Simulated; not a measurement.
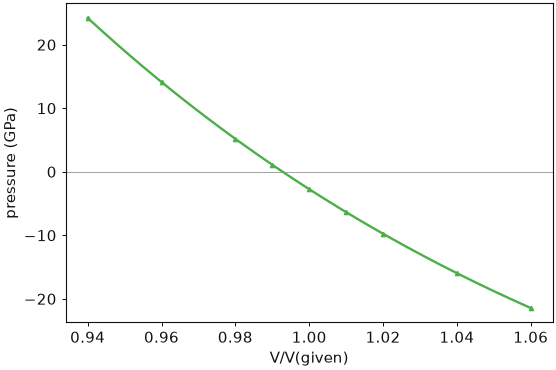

The figure shows the pressure against V/V(given) for Ir, space group Fm-3m (No. 225).

Cell as given: a = 2.715 Å, b = 2.715 Å, c = 2.715 Å, α = 60.00°, β = 60.00°, γ = 60.00°; 1 atom.

How it was computed, with an electronic-structure code: periodic Kohn-Sham DFT of a crystal at fixed atoms, scaled to the stated factor times the given cell; pressure positive in compression. Level: PBEsol.

method all-electron PAW; relativity scalar; k mesh 18×18×18; occupations Fermi–Dirac; smearing width 0.05 eV; nucleus Gaussian.

V(given) is 14.15 Å³/atom.

Give the values behind the plot as a table.

| V/V(given) | pressure (GPa) |
| --- | --- |
| 0.94 | 24.2 |
| 0.96 | 14.1 |
| 0.98 | 5.2 |
| 0.99 | 1.1 |
| 1.00 | −2.7 |
| 1.01 | −6.3 |
| 1.02 | −9.7 |
| 1.04 | −15.9 |
| 1.06 | −21.4 |

Keep in mind: no spin-orbit coupling on heavy atoms.

Cost: 9 timed runs behind this needed 7.1 to 11 s of wall time each (median 8.4 s), on one thread of Arm Neoverse V2. The hosts were shared, so the times are rough. The program was a development build.
